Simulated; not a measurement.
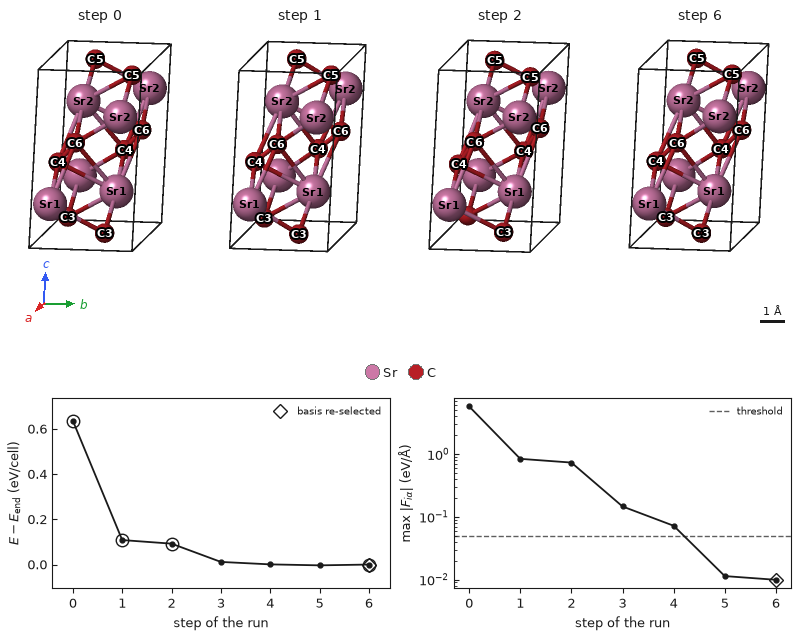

Frames of a relaxation of crystalline SrC2 (set up in C2/c) (coarse preliminary run), marked on the history of the run. A ball-and-stick model of the conventional cell (2 times the calculation's cell), seen slightly off an axis. Lengths and directions refer to the drawn axes.

Theory: DFT PBEsol, scalar-relativistic, plane waves, PAW.

Input file:
```yaml
crystal:
  lattice:
    - [3.52275, -2.23405, 0.0]
    - [3.52275, 2.23405, 0.0]
    - [-2.27466, 0.0, 7.33918]
  atoms:
    - { symbol: Sr, position: [0.8167, 0.1833, 0.25] }
    - { symbol: Sr, position: [0.1833, 0.8167, 0.75] }
    - { symbol: C, position: [0.113, 0.443, 0.061] }
    - { symbol: C, position: [0.557, 0.887, 0.439] }
    - { symbol: C, position: [0.887, 0.557, 0.939] }
    - { symbol: C, position: [0.443, 0.113, 0.561] }
basis:
  ecutwfc: 420
kpoints:
  mp_grid: { grid: [6, 6, 4] }
hamiltonian:
  xc: pbesol
scf:
  occupations: { method: gaussian, width: 0.1 }
output:
  forces: true
  stress: true
  eigenvalues: true
relax:
  adjacent_minimum: "off"
  f_tol: 0.05
  max_steps: 80
  cell: { stress_tol: 0.5 }
```

Launched with:
```bash
dft run input.yaml --threads 1 --pin off --max-ram 2560MiB --backend cpu --events-out ev --progress --plain --runs-dir out
```

**Describe the path.**

The energy falls by 0.635 eV per cell of the calculation in 5 accepted moves (6 points after the start). The largest force component goes from 5.8 to 0.0099 eV/Å. Pressure: 6.22 GPa at the start and 0.09 GPa at the end. At 1 point the geometry stayed and the basis and grid were re-selected for the new cell (energy shift of 3.5 meV per cell of the calculation at most each time). The largest moves relative to the cell, 0.084 Å, are those of C3, C4, C5 and C6. C6 goes roughly along +b. By element the largest moves are C 0.084 Å, Sr 0.035 Å. Cell: a 7.045 → 6.944 Å (−1.4 %), b 4.468 → 4.367 Å (−2.3 %), c 7.684 → 7.691 Å (+0.1 %), β 107.2° → 107.0°. Volume −3.5 %. Near-neighbour distances that change, for instance: Sr1–C5 3.033 → 2.946 Å, C3–C5 1.180 → 1.259 Å, Sr1–C3 2.800 → 2.726 Å, Sr1–C5 (another image) 3.291 → 3.276 Å. Among the angles between lasting bonds that change: Sr1–C3–C5 83.6° → 78.7°, Sr1–C3–C5 155.6° → 160.2°, Sr1–C3–Sr2 98.4° → 102.1°. The space group stays C2/c (No. 15). Energy changes below include the shifts from bases selected anew. From step 0 to 1: C atoms move most (0.14 Å), volume −7.7 %, energy −0.527 eV per cell of the calculation. From step 1 to 2: C atoms move most (0.20 Å), volume +5.9 %, energy −15.9 meV per cell of the calculation. From step 2 to 6: C atoms move most (0.13 Å), volume −1.2 %, energy −92.4 meV per cell of the calculation.

| step | E − E(0), meV/atom | largest force component, eV/Å | pressure, GPa | volume, Å³/atom | note |
| --- | --- | --- | --- | --- | --- |
| 0 | 0.00 | 5.7799 | 6.22 | 19.253 |  |
| 1 | -87.85 | 0.8432 | 2.49 | 17.762 |  |
| 2 | -90.50 | 0.7350 | -0.84 | 18.807 |  |
| 3 | -103.96 | 0.1466 | -0.66 | 18.889 |  |
| 4 | -105.77 | 0.0722 | 0.01 | 18.712 |  |
| 5 | -106.49 | 0.0114 | 0.16 | 18.588 |  |
| 6 | -105.90 | 0.0099 | 0.09 | 18.588 | same geometry, new basis |

Cost: a run of the PBEsol cell relaxation behind this (6 atoms in its input) took 57 s of wall time on one thread of Intel Xeon Platinum 8259CL (Skylake/Cascade Lake), with a peak memory of 0.49 GiB. The host was shared, and the program was a development build.
